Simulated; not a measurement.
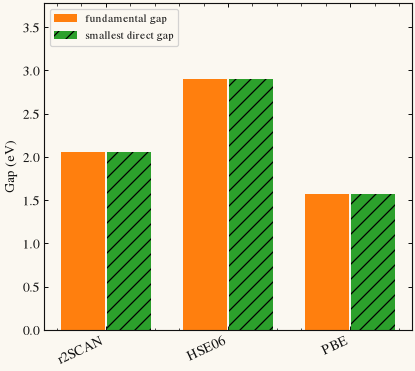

Gaps of CuI, space group Pmmn (No. 59), 4 atoms in the cell, uniaxial (x) strain +1.2%, at several levels of theory on one cell (plane waves and PAW; edges over the mesh and the special points).

How does the gap depend on the level, and does its kind change?

Answer. In rising order: PBE 1.57 eV, r2SCAN 2.06 eV and HSE06 2.90 eV. It is direct at every level.

Cost: 3 timed runs behind this (inputs of 4 atoms) needed 4.2 to 95 s of wall time each, on 4 threads of Intel Xeon Platinum 8259CL (Skylake/Cascade Lake). The hosts were shared with other jobs. The program was a development build.
